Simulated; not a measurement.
## Electronic structure of PtSeS in real space

Input

```
crystal:
  lattice:
    - [3.6670878459, 0.0, 0.0]
    - [-1.833543923, 3.1757912325, 0.0]
    - [0.0, 0.0, 4.7643172151]
  atoms:
    - { symbol: Pt, position: [0.3333333333, 0.6666666667, 0.0092982403] }
    - { symbol: Se, position: [0.0, 0.0, 0.7362592366] }
    - { symbol: S, position: [0.6666666667, 0.3333333333, 0.2544425232] }
basis:
  ecutwfc: 420
kpoints:
  mp_grid: { grid: [12, 12, 10] }
hamiltonian:
  xc: pbesol
scf:
  occupations: { method: gaussian, width: 0.1 }
output:
  forces: true
  stress: true
  eigenvalues: true
  write_density: true
  write_potential: true
  elf: true
  volumetric_format: npy
relax:
  adjacent_minimum: "off"
  f_tol: 0.005
  max_steps: 80
  cell: { stress_tol: 0.05 }
```

Launched as:

```sh
dft run input.yaml --threads 4 --pin off --max-ram 9216MiB --backend cpu --events-out ev --progress --plain --runs-dir out
```

Below, planes, directions and counts refer to the conventional cell (a = 3.67 Å, b = 3.67 Å, c = 4.76 Å, α = 90.00°, β = 90.00°, γ = 120.00°).

The fields are those of the relaxed geometry.

Space group P3m1; a cell that goes back to a database of computed crystals (as listed there, or changed since), not necessarily the ambient phase.

Computed with DFT PBEsol, scalar-relativistic, plane waves, PAW.

In a PAW calculation such maps are meaningful between the atoms, not at the nuclei.

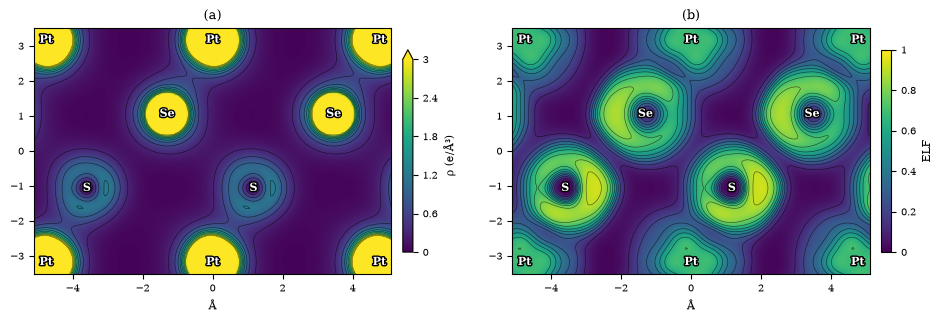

Figure 1. (a) valence electron density; (b) ELF on the (110) plane of the conventional cell.

Interpret the plot.

- Atoms in the plane: Pt, Se and S.
- Pt–S (2.42 Å): the density is about 0.63 e/Å³ at the midpoint; the ELF peaks at about 0.90 in the valence shell of S, 0.8 Å from its nucleus, and is about 0.45 at the midpoint.
- Pt–Se (2.49 Å): ρ at the midpoint is about 0.61 e/Å³; the ELF is about 0.50 at the midpoint.
- Between the atoms the lowest density in this plane is 0.03 e/Å³.
- The features right at Pt lie inside the PAW spheres, where the map follows smoothed inner orbitals and isn't to be read closely.

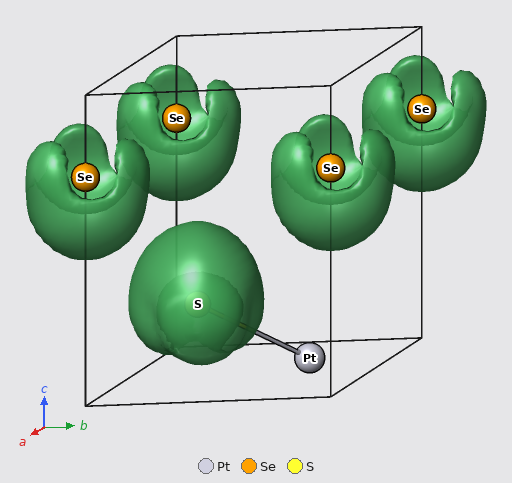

Figure 2. Isosurface of the electron localisation function at 0.75 (green), seen slightly off an axis. Only the valence region is drawn (cores and ρ < 0.01 e/Å³ removed). Sticks mark near contacts.

What do the ELF domains correspond to?

At this value the surface marks out one region wrapped around S (its valence shell) and one region wrapped around Se (its valence shell), counted in one cell of 3 atoms. Regions shared between cells count once.

Does the calculation give a band gap?

It has no gap at the Fermi level in this calculation; for some compounds with open d or f shells that is a failure of the functional, or of the magnetic order tried, and not a property.
